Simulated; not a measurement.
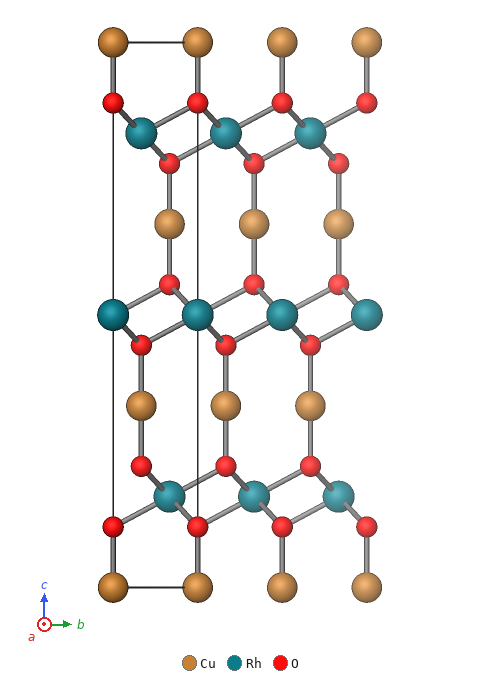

Projection along an edge of the hexagonal mesh, stacking direction c upwards. Every atom sits on one of the three columns of the mesh; call them A, B, C in the order in which they first turn up. The sequence starts with the first layer at or above the cell's origin.

The compound is CuRhO2, taken as a calculation's input that goes back to an entry of the Crystallography Open Database (an earlier step may have relaxed or displaced it).

**Give the sequence of layers in one repeat, with element and column.**

Cu(A) – O(A) – Rh(B) – O(C) – Cu(C) – O(C) – Rh(A) – O(B) – Cu(B) – O(B) – Rh(C) – O(A) (twelve layers in 17.17 Å).

**How are the O layers alone stacked?**

O layers alone: ACCBBA, a sequence in which some neighbouring layers lie directly above each other.

**Which positions between or in the O layers do the other atoms fill?**

Rh: three octahedral sites; Cu: three linear sites in each hexagonal cell.

Time and hardware: the run behind this (4 atoms in its input) lasted 3.6 s of wall time on one thread (processor not recorded). The program was a development build.
